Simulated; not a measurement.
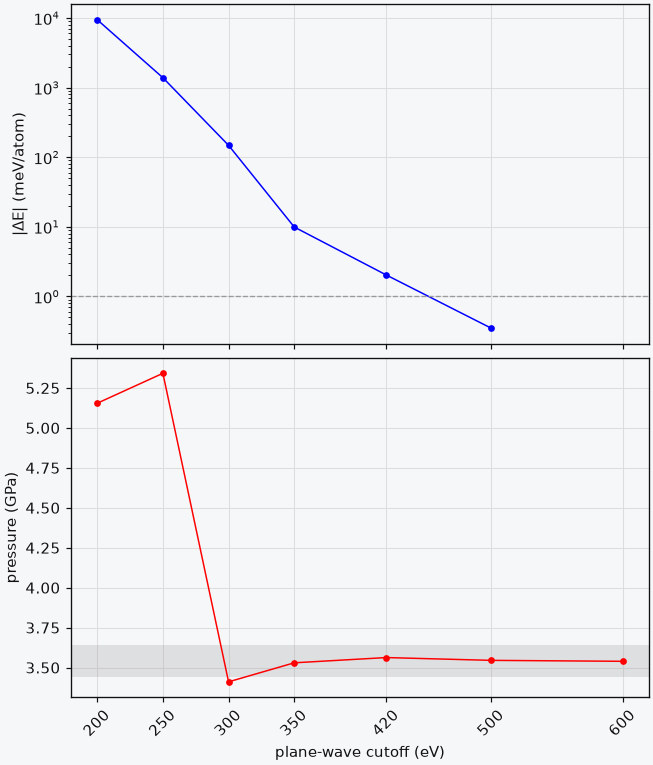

One cell, run at 7 values of the plane-wave cutoff (density cutoff scaled with it).
The run: MgPd₃ (I4/mmm, 4 atoms in the cell), by the program, DFT PBE, scalar-relativistic, plane waves, PAW; 14×14×14 k-mesh, Gaussian smearing of 0.1 eV.
ΔE is the free energy less its value at the largest setting, 600 eV.
Dashed lines or grey bands mark the tolerance: 1 meV/atom and 0.1 GPa.
The pressure holds the program's Pulay correction for the finite basis; without it, low cutoffs would be much further off.

> From which setting is the free energy converged to 1 meV/atom?

The free energy is within 1 meV/atom of the largest setting's value from 500 eV on. It is off by 9400 meV/atom at 200 eV, 150 meV/atom at 300 eV and 2 meV/atom at 420 eV (always above it). The smaller bases give higher energies, which fall towards the limit as the basis grows.

> How does the pressure behave (tolerance 0.1 GPa)?

The pressure is within 0.1 GPa of the largest setting's value from 350 eV on. It is 5.16 GPa at 200 eV, 5.34 GPa at 250 eV, 3.41 GPa at 300 eV and 3.54 GPa at 600 eV.

Run times: 7 timed runs behind this (PBE single point; inputs of 4 atoms) took 6.5 to 21 s of wall time each (median 10 s), on 2 threads (processor not recorded). The program was a development build.
